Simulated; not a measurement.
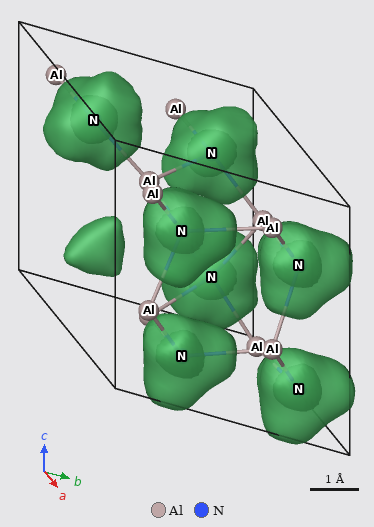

The picture shows: Al$_{8}$N$_{7}$ (cell charge +2, with a compensating background) (cell with a defect). Isosurface of the ELF at 0.75 (green), seen at an oblique angle. Only the valence region is drawn (cores and ρ < 0.01 e/Å³ removed). Sticks mark near contacts.

Spin-polarised.

Computed with DFT PBE, scalar-relativistic, plane waves, PAW.

In a PAW calculation such maps are meaningful between the atoms, not at the nuclei.

Q: Where are the electrons localised?

A: The ELF exceeds this value in seven regions on N in which the atom's valence shell and bonds are merged and one pocket between the atoms, centred on no nucleus (multi-centre or interstitial), counted in one cell of 15 atoms. Any copies at cell faces, edges or corners count once.

Values along some short contacts:
Al–N (1.84 Å): the ELF peaks at about 0.90 in the valence shell of N, 0.7 Å from its nucleus, and is about 0.85 at the midpoint. Al–N (1.89 Å): the ELF peaks at about 0.90 in the valence shell of N, 0.8 Å from its nucleus, and is about 0.85 at the midpoint.

Q: Metal or insulator at this level of theory?

A: It is metallic or semimetallic at this level of theory: no gap opens.

Time and hardware: the PBE relaxation behind this (15 atoms in its input) took 10 s on 2 threads of Intel Xeon Platinum 8259CL (Skylake/Cascade Lake), with a peak memory of 0.53 GiB. Command: `dft run input.yaml --threads 2 --pin off --max-ram 5120MiB --backend cpu --events-out ev --progress --plain --runs-dir out`. The host was shared, so the time is rough. The program was a development build.
